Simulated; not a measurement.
Single-point calculation, with input and output: W$_{2}$N$_{3}$

- system: W$_{2}$N$_{3}$ (slab, 10 atoms in the cell)
- method: DFT PBE, scalar-relativistic, plane waves, PAW, no spin polarisation

The structure derives from an entry of the Crystallography Open Database. It belongs to a series of runs on one base structure; here: repeats removed: 1. Figures and captions count atoms from 1; the log counts them from 0 in places.

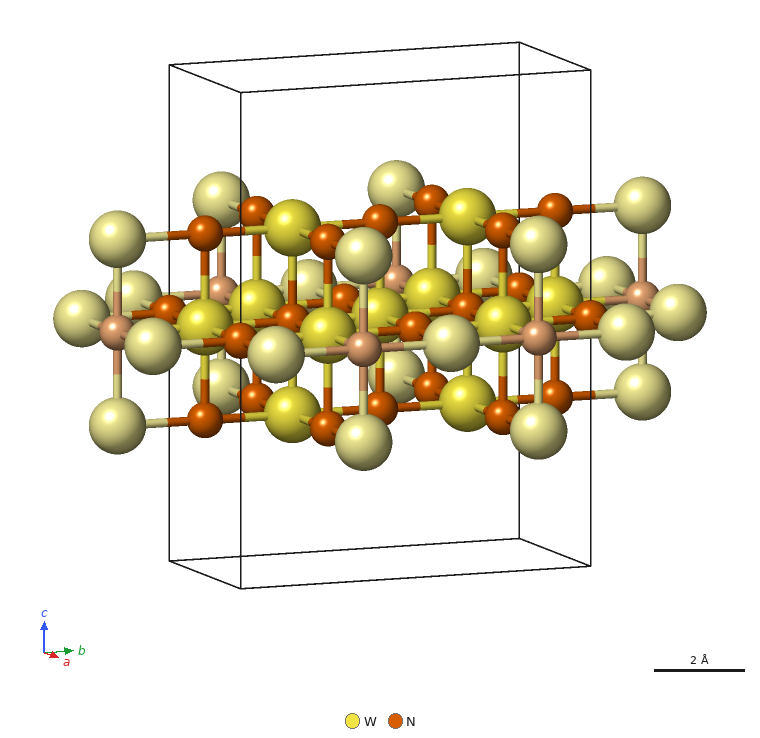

**Figure 1.** The structure as given in the input (ball-and-stick view of the 1 × 2 repeat of the cell, with the vacuum cut short, seen slightly off an axis; neighbours outside the cell are drawn fainter).

Input
```yaml
crystal:
  lattice:
    - [4.2161367368, 0.0, 0.0]
    - [0.0, 4.2161367368, 0.0]
    - [0.0, 0.0, 19.2161367368]
  atoms:
    - { symbol: W, position: [0.5, 0.5, 0.3902969729] }
    - { symbol: "N", position: [0.5, 0.0, 0.3902969729] }
    - { symbol: "N", position: [0.0, 0.5, 0.3902969729] }
    - { symbol: W, position: [0.5, 0.0, 0.5] }
    - { symbol: W, position: [0.0, 0.5, 0.5] }
    - { symbol: "N", position: [0.5, 0.5, 0.5] }
    - { symbol: "N", position: [0.0, 0.0, 0.5] }
    - { symbol: W, position: [0.5, 0.5, 0.6097030271] }
    - { symbol: "N", position: [0.5, 0.0, 0.6097030271] }
    - { symbol: "N", position: [0.0, 0.5, 0.6097030271] }
basis:
  ecutwfc: 420
kpoints:
  mp_grid: { grid: [8, 8, 1] }
hamiltonian:
  xc: pbe
scf:
  occupations: { method: gaussian, width: 0.1 }
output:
  forces: true
  stress: true
  eigenvalues: true
  write_density: true
  write_potential: true
  elf: true
  volumetric_format: npy
efield:
  axis: 3
  dipole_correction: true
  ramp_width: 0.04
```

Run on 2 threads of AMD EPYC (Zen 3), 192 GiB of memory available, shared host.

Launch command:
```bash
dft run input.yaml --threads 2 --pin off --max-ram 5120MiB --backend cpu --events-out ev --progress --plain --runs-dir out
```

Log
```
Engine: dft, x86_64-unknown-linux-gnu
Pseudopotentials: kind: paw
Pseudopotential: W, paw, valence charge 14, recommended cutoff 420 eV (normal), W.paw
Pseudopotential: N, paw, valence charge 5, recommended cutoff 420 eV (normal), N.paw
Functional definition: PBE
  parameter kappa = 0.804
  parameter beta = 0.06672455060314922
  exchange = pbe_x(kappa = kappa, mu = beta*pi^2/3)
  correlation = pbe_c(beta = beta)
Crystal: 10 atoms, lattice volume = 341.582 Å³
Basis set: ecut = 420 eV, 6605 PW (Γ), exchange–correlation on 60×60×270 points (8 copies of the dense FFT grid, shifted against one another)
Bands: 53, of which v1, the nominal top of the filled ones, is band 43 counted from 1 (42 counted from 0)
Symmetry: 8 space group operations
k-points: 15 of 64
Non-local potential: W, projectors of the file, l = 0: 3, l = 1: 2, l = 2: 2, l = 3: 1
Non-local potential: N, projectors of the file, l = 0: 2, l = 1: 2, l = 2: 1
PAW form: soft (Blöchl's): semilocal exchange-correlation on the pseudo side does not see the compensation charge
PAW one-centre angular grid: W, 590 points (default); XC on 64 Gauss nodes
PAW one-centre angular grid: N, 110 points (default); XC on 64 Gauss nodes
Initial density: superposition of atomic densities (neutral atoms: chi_scale 0, normalization atom), corrected by the library's trained network
Initial wavefunctions: pseudopotential atomic-orbital guess
Functional: x = pbe(κ = 0.804, μ = 0.2195149727645171), c = pbe(β = 0.06672455060314922)
SCF iter   1: F=—  HF=-43839.927413 eV  |F-HF|=—  |Δ(HF+E_count)|=         —  Δρ=6.95e-3  dr2=9.56e-1  ethr=1.77e-3  p=0.000 e·Å  D=1.40e-13 V/Å  ΔV_dip=-0.00 eV  dr2_dipole=6.83e-7  V_vac-E_F(+/−)=4.03/4.03 eV  ⟨swp⟩=7.5  Hψ=3738  notcnv=0
efield: sawtooth ramp at fractional position 0.9800 (placed from the atoms, in the widest stretch of the axis that holds none; the zero of the levels goes with the place), width 0.0400; the density the first Hamiltonian is built on has a dipole p = 0.000 e·Å; the dipole correction subtracts the counter field D = 1.40e-13 V/Å, which shifts the + side's vacuum level by -0.00 eV against the − side's; the planar-averaged density in the ramp window peaks in size at 3.4e-6 e/Å³
preconditioner: auto → LDOS  [metal: Δε(μ)=0.034 eV  Ē_g=8.168 eV  σ=0.100 eV  W_gap=0.19  n_scr=60 (ndim 8)  ℏωp=14.8 eV  f_vac=0.614  D(μ)=10.53/eV (n_scr^D=86)  β→1.0]
SCF iter   2: F=—  HF=-43839.861569 eV  |F-HF|=—  |Δ(HF+E_count)|=   6.58e-2  Δρ=6.71e-3  dr2=1.71e-1  ethr=1.11e-3  p=0.000 e·Å  D=2.75e-6 V/Å  ΔV_dip=-0.00 eV  dr2_dipole=1.04e-7  V_vac-E_F(+/−)=4.44/4.44 eV  ⟨swp⟩=2.2  Hψ=1241  notcnv=0  defer=48
SCF iter   3: F=—  HF=-43839.842689 eV  |F-HF|=—  |Δ(HF+E_count)|=   1.89e-2  Δρ=3.15e-3  dr2=7.89e-2  ethr=1.98e-4  p=0.000 e·Å  D=3.54e-6 V/Å  ΔV_dip=-0.00 eV  dr2_dipole=4.56e-8  V_vac-E_F(+/−)=4.47/4.47 eV  ⟨swp⟩=2.0  Hψ=1231  notcnv=0  defer=48
SCF iter   4: F=—  HF=-43839.836228 eV  |F-HF|=—  |Δ(HF+E_count)|=   6.46e-3  Δρ=1.73e-3  dr2=2.65e-2  ethr=9.18e-5  p=0.000 e·Å  D=1.94e-6 V/Å  ΔV_dip=-0.00 eV  dr2_dipole=1.21e-8  V_vac-E_F(+/−)=4.55/4.55 eV  ⟨swp⟩=2.0  Hψ=1306  notcnv=0  defer=39
SCF iter   5: F=—  HF=-43839.832942 eV  |F-HF|=—  |Δ(HF+E_count)|=   3.29e-3  Δρ=4.14e-4  dr2=1.63e-3  ethr=3.08e-5  p=0.000 e·Å  D=9.70e-7 V/Å  ΔV_dip=-0.00 eV  dr2_dipole=6.49e-9  V_vac-E_F(+/−)=4.62/4.62 eV  ⟨swp⟩=2.0  Hψ=1130  notcnv=0  defer=39
SCF iter   6: F=—  HF=-43839.832826 eV  |F-HF|=—  |Δ(HF+E_count)|=   1.16e-4  Δρ=1.71e-4  dr2=1.67e-4  ethr=1.89e-6  p=0.000 e·Å  D=1.66e-7 V/Å  ΔV_dip=-0.00 eV  dr2_dipole=2.22e-9  V_vac-E_F(+/−)=4.65/4.65 eV  ⟨swp⟩=2.4  Hψ=1170  notcnv=0  defer=39
SCF iter   7: F=—  HF=-43839.832835 eV  |F-HF|=—  |Δ(HF+E_count)|=   9.30e-6  Δρ=5.11e-5  dr2=1.44e-5  ethr=1.94e-7  p=0.000 e·Å  D=2.97e-7 V/Å  ΔV_dip=-0.00 eV  dr2_dipole=7.73e-10  V_vac-E_F(+/−)=4.66/4.66 eV  ⟨swp⟩=2.0  Hψ=1111  notcnv=0  defer=39
SCF iter   8: F=—  HF=-43839.833230 eV  |F-HF|=—  |Δ(HF+E_count)|=   3.95e-4  Δρ=1.60e-5  dr2=1.73e-6  ethr=1.68e-8  p=0.000 e·Å  D=1.89e-7 V/Å  ΔV_dip=-0.00 eV  dr2_dipole=2.45e-10  V_vac-E_F(+/−)=4.66/4.66 eV  ⟨swp⟩=3.0  Hψ=1501  notcnv=0  defer=39
SCF iter   9: F=—  HF=-43839.833231 eV  |F-HF|=—  |Δ(HF+E_count)|=   6.06e-7  Δρ=3.72e-6  dr2=1.03e-7  ethr=2.01e-9  p=0.000 e·Å  D=1.74e-7 V/Å  ΔV_dip=-0.00 eV  dr2_dipole=1.06e-10  V_vac-E_F(+/−)=4.66/4.66 eV  ⟨swp⟩=2.1  Hψ=1098  notcnv=0  defer=39
SCF iter  10: F=-43839.833231 eV  HF=-43839.833231 eV  |F-HF|=2.11e-10  |Δ(HF+E_count)|=   6.05e-8  Δρ=1.20e-6  dr2=8.39e-9  ethr=1.16e-10  p=0.000 e·Å  D=1.07e-7 V/Å  ΔV_dip=-0.00 eV  dr2_dipole=3.51e-11  V_vac-E_F(+/−)=4.66/4.66 eV  ⟨swp⟩=20.8  Hψ=7356  notcnv=0
SCF 1 converged in 10 iterations: F = -43839.833231 eV  dr2 = 8.39e-9
  greatest PAW one-centre occupation: 1.000 electrons in one spin orbital (limit 2), on the W atom at site 7 (counted from 0), in its partial waves of l = 0
```

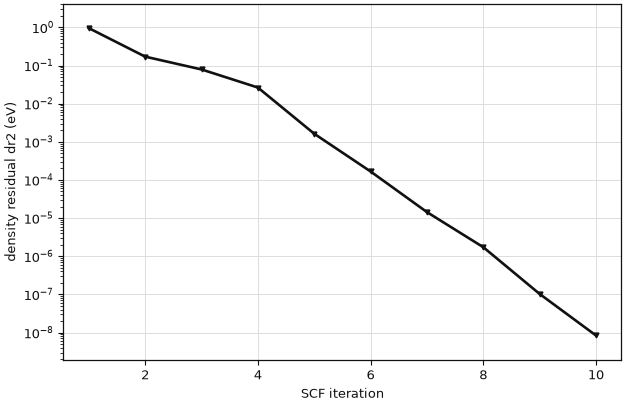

**Figure 2.** Convergence of the self-consistent field: density residual dr2 against the SCF iteration. The residual falls at every step.

```
WARN: The output density's exchange-correlation potential varies sharply where the density is thin. Do not read a vacuum level from v_tot or v_xc, or from such a field of the output density. On a cell that repeats whose density bears no net charge and no dipole along the vacuum's axis use v_es (v_loc + v_h of the components); under efield.dipole_correction with no amplitude use v_es + v_field, which holds any external_charges[].barrier, or the levels of the report's work_function block, which leave it out; under a non-zero efield.amplitude the vacuum is tilted and has no level; on a cell that repeats and bears such a dipole with no correction it is tilted too, and efield.dipole_correction with no amplitude gives each side of its ramp a level where efield: is served; in a cell that repeats whose density bears a net charge (total_charge, or a fill off its count) it is curved and has none; of a slab under crystal.periodic whose density bears no net charge use v_es, which has a level on each side, short of where the two are joined; of another it falls or rises all the way out and has none; of a slab beside external_charges read slab_vacuum_level instead, which it has where they leave it neutral. The grid or the basis barely resolves most such structure, and the values can differ between equally converged runs; as a rule a tighter scf.convergence.dr2_threshold does not remove it. Where the density itself ripples (under the LDA too) a higher basis.ecutwfc lessens it. The files hold the spikes' plane waves up to the density's cutoff. Files: v_tot_of_output_density and the like, and their columns of v_z.tsv (output.write_potential); v_xc_of_output_density and the like, and their columns of v_comp_z.tsv (output.write_potential_components). Measured: with its Gaussian average of σ = 0.25 Å subtracted twice, the exchange-correlation potential is over 0.1 eV at 333 of the grid points where the equally averaged density (valence and model cores) is under 1e-3 e/Å³, and 0.315 eV at the most among them, at an averaged density of 7.1e-8 e/Å³. The input density's (outcome.potential() and, of a run that writes arrays, v_tot and v_xc) is over 0.1 eV, so measured, at 19 points of its own thin density, 0.189 eV at the most. See output.write_potential in the manual, Limitations
SCF converged after 10 iterations
Free energy (F): -43839.833231 eV
Harris-Foulkes:  -43839.833231 eV  (|F-HF|=2.11e-10)
Internal energy: -43839.770580 eV  (E = F + TS)
E sigma→0 (E₀):  -43839.801905 eV
Entropy (-TS):   -0.062651 eV (-6.265 meV/atom)
Fermi energy:    2.196306 eV
Dipole field:    D = -0.000006 V/Å  (p = -0.000011 e·Å, saw-weighted, corrected)
Work function:   Φ+ = 4.6639 eV   Φ− = 4.6638 eV
Levels:          The Fermi level and band energies are counted from a zero that moves with the ramp; work functions are not
--- Per-component energies (eV) ---
  E_band       = -1729.147558
  E_kinetic    = 2557.605190
  E_local      = -64576.913991  (includes V_loc(G=0)·N_el)
  E_nonlocal   = 270.967170
  E_hartree    = 31013.167972
  E_xc         = -1416.834736
  E_vxc        = -1397.973667  (∫ρ·V_xc dr)
  E_paw        = -35008.829865  (= ΣΔE_a)
  E_vpaw       = -609.185467  (= ΣTr[D̂ρ^β])
  E_aug_tail   = 0.000422  (compensation charges beyond the density's cutoff)
  E_efield     = 0.000000  (sawtooth field / dipole correction)
  E_vefield    = 0.000000  (∫n·V_field dr)
  E_ewald      = 23321.067259
  E_smearing   = -0.062651  (= −TS)
  E_closure    = -0.000000  (closes the sum)
  Σ components = -43839.833231   (vs F -43839.833231, Δ=0.00e0)
--- Forces (eV/Å), atoms counted from 1 ---
  atom   1  W      0.00000000     0.00000000     2.34498609
  atom   2  N      0.00000000     0.00000000    -0.45615345
  atom   3  N      0.00000000     0.00000000    -0.45615345
  atom   4  W     -0.00000000     0.00000000     0.00000011
  atom   5  W      0.00000000     0.00000000     0.00000011
  atom   6  N     -0.00000000     0.00000000     0.00000277
  atom   7  N      0.00000000     0.00000000     0.00000060
  atom   8  W      0.00000000     0.00000000    -2.34499003
  atom   9  N     -0.00000000     0.00000000     0.45615618
  atom  10  N      0.00000000     0.00000000     0.45615618
  max |Σ_I F_I| component: 5.10e-6 eV/Å
--- Stress (GPa, compression-positive) ---
       -7.023895       0.000000       0.000000
        0.000000      -7.023895       0.000000
        0.000000       0.000000      -2.835320
  P = ⅓ Tr σ = -5.6277 GPa (-56.277 kbar)
--- Band table (eV; the first three rows and the last of 15) ---
  k-point 0: bands = ["-73.3785", "-73.3323", "-73.2246", "-73.2216", "-37.9889", "-37.9889", "-37.7787", "-37.6493", "-37.5309", "-37.5309", "-37.4309", "-37.3716", "-37.3116", "-37.3116", "-37.2767", "-37.2767", "-16.8871", "-14.1627", "-12.7934", "-12.4093", "-12.1584", "-11.5446", "-5.6766", "-4.5257", "-4.5257", "-3.0842", "-3.0842", "-2.8593", "-2.5788", "-1.6683", "-1.3944", "-1.3944", "-1.3007", "-0.3694", "-0.3694", "-0.1606", "-0.1606", "0.2935", "0.5517", "0.5517", "0.6686", "1.4588", "1.4588", "1.5329", "1.8660", "1.9157", "2.0923", "2.0923", "2.1861", "3.6201", "3.6201", "4.3428", "4.5566"]
  k-point 1: bands = ["-73.3767", "-73.3340", "-73.2246", "-73.2218", "-37.9895", "-37.9766", "-37.7724", "-37.6490", "-37.5437", "-37.5320", "-37.4560", "-37.3861", "-37.3115", "-37.2832", "-37.2795", "-37.2767", "-16.7758", "-14.0540", "-12.7220", "-12.3288", "-12.1216", "-11.5033", "-5.7953", "-4.9964", "-4.6395", "-3.2128", "-3.0379", "-2.9865", "-2.5965", "-2.1711", "-1.7907", "-1.3734", "-1.0033", "-0.9675", "-0.5483", "-0.5481", "-0.3819", "0.0354", "0.5600", "0.6930", "0.8286", "0.9468", "1.1031", "1.8997", "1.9427", "2.0909", "2.2509", "2.7104", "2.9709", "3.6784", "3.6971", "4.3944", "4.5053"]
  k-point 2: bands = ["-73.3715", "-73.3387", "-73.2245", "-73.2222", "-37.9902", "-37.9434", "-37.7544", "-37.6512", "-37.5780", "-37.5320", "-37.5132", "-37.3922", "-37.3111", "-37.2992", "-37.2768", "-37.2373", "-16.4871", "-13.7691", "-12.5917", "-12.1519", "-11.9764", "-11.3598", "-6.0671", "-5.9926", "-4.8735", "-3.5550", "-3.5118", "-3.1857", "-2.9011", "-2.7607", "-2.2468", "-2.1058", "-1.8962", "-1.2004", "-0.9727", "-0.5516", "-0.1180", "-0.0373", "0.3137", "0.6072", "0.7387", "1.0367", "1.4953", "2.0460", "2.0962", "2.2794", "2.8544", "3.6937", "3.7973", "3.9234", "4.0800", "4.4176", "4.5192"]
  k-point 14: bands = ["-73.3539", "-73.3539", "-73.2245", "-73.2245", "-38.2701", "-37.9151", "-37.6358", "-37.5934", "-37.5934", "-37.5804", "-37.5157", "-37.3898", "-37.3246", "-37.3246", "-37.1984", "-37.1984", "-15.1283", "-12.2102", "-11.6807", "-11.6807", "-10.9313", "-10.9313", "-7.9711", "-7.9711", "-7.1532", "-5.2310", "-5.2310", "-4.7667", "-4.1847", "-4.0588", "-4.0534", "-3.7148", "-2.7514", "-2.7514", "-2.6868", "-1.7043", "-1.7043", "-0.7000", "0.9608", "2.2830", "2.6919", "2.7290", "2.8175", "3.4503", "3.4503", "4.0480", "4.0480", "4.0780", "4.0780", "4.5563", "4.8230", "4.9298", "5.5055"]
```

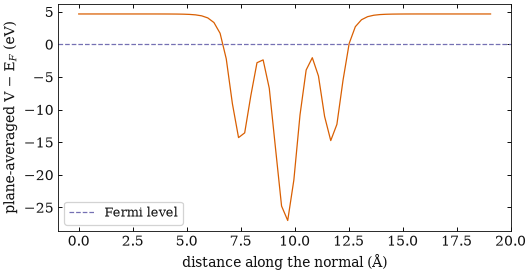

**Figure 3.** Plane average of the electrostatic potential energy of an electron across the cell, from the Fermi level. The vacuum level lies 4.66 eV above the Fermi level.

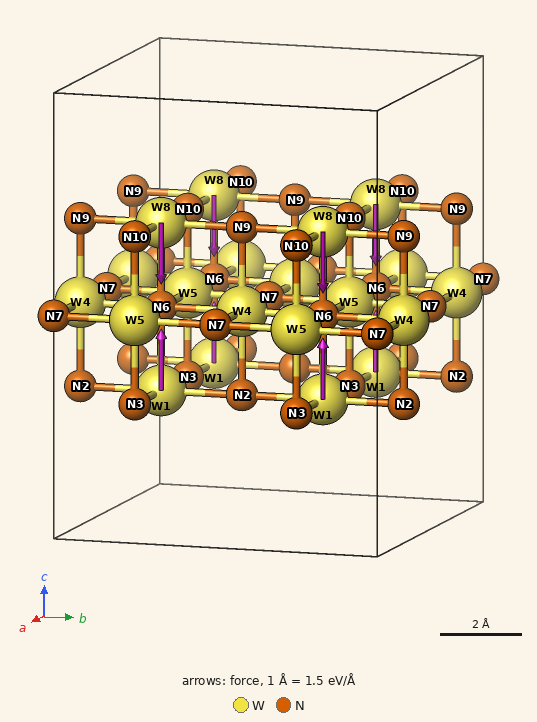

**Figure 4.** Forces on the atoms as pink arrows (ball-and-stick view of the 2 × 2 repeat of the cell, with the vacuum cut short, seen slightly off an axis; atoms are numbered from 1 in the order of the input). The largest act on W1, W8 (2.34 eV/Å). The geometry is not a stationary point of this energy.

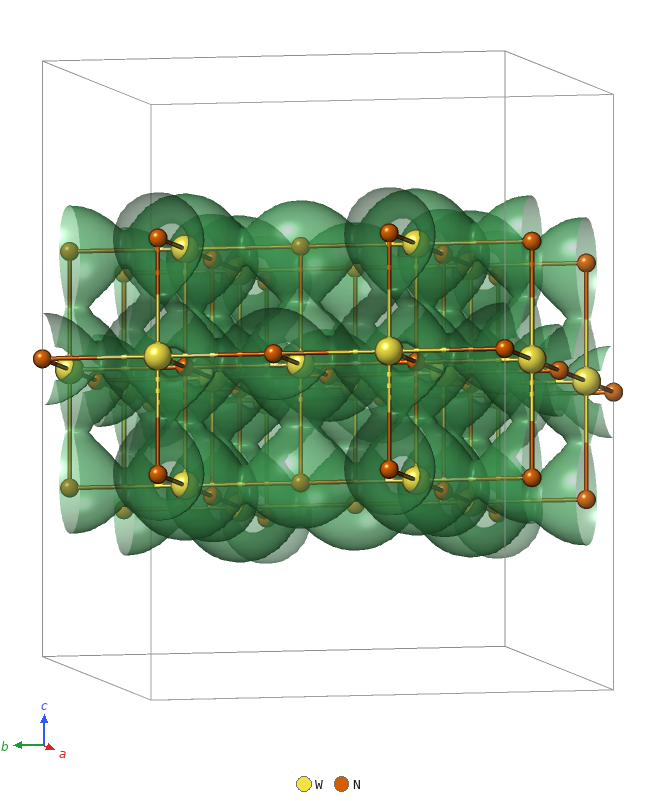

**Figure 5.** Isosurface of the valence pseudo-density at 0.6 e/Å³ (green), seen at an oblique angle. Sticks mark near contacts. At this value the density is joined into sheets; it holds about 75 % of the electrons treated as valence (semicore included). On the grid the lowest density along these lines, outside the cores, is 0.73 e/Å³ (W–N, 2.11 Å). Core electrons are frozen (PAW), so the fields are smoothed inside the atomic spheres.

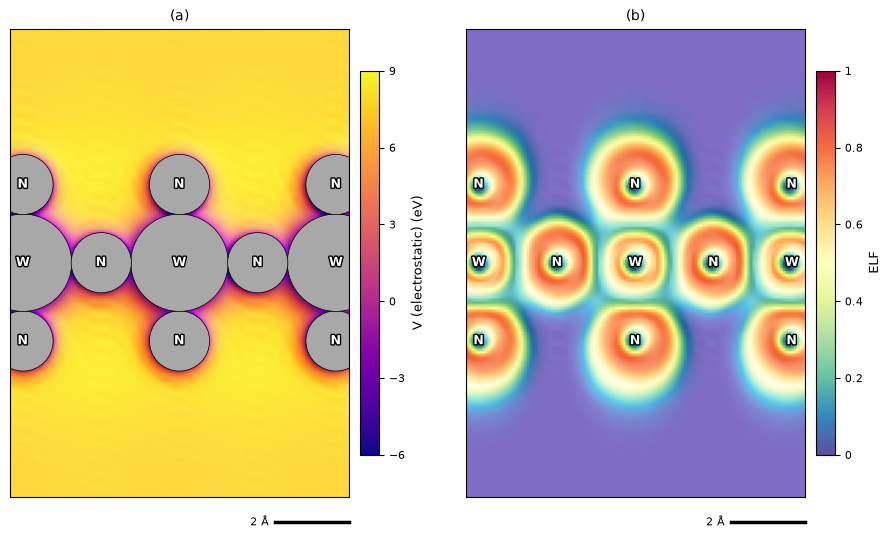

**Figure 6.** (a) electrostatic potential energy of an electron; (b) electron localisation function on the (100) plane of the calculation cell, a cut from vacuum to vacuum. Grey discs, where drawn, cover atomic cores. W–N (2.11 Å): the ELF is about 0.25 at the midpoint (no shared pair; the contact is polar). The strong features right at W lie inside the PAW spheres (semicore, d or f shells) and say nothing about bonding.

Key numbers

- outcome: converged
- electrons treated: 86
- free energy: −43839.8332 eV
- work function, top face: 4.66 eV
- work function, bottom face: 4.66 eV
- Fermi energy: 2.196 eV
- gap on the k-point mesh: none (metallic)
- work function (upper face): 4.66 eV
- largest force (length of the vector): 2.345 eV/Å
- wall time: 19 s (CPU time 38 s)
- peak memory: 0.67 GiB

Notes

Warnings of the run: the exchange-correlation potential is rough where the density is thin. Spin–orbit coupling is left out, which matters for W.
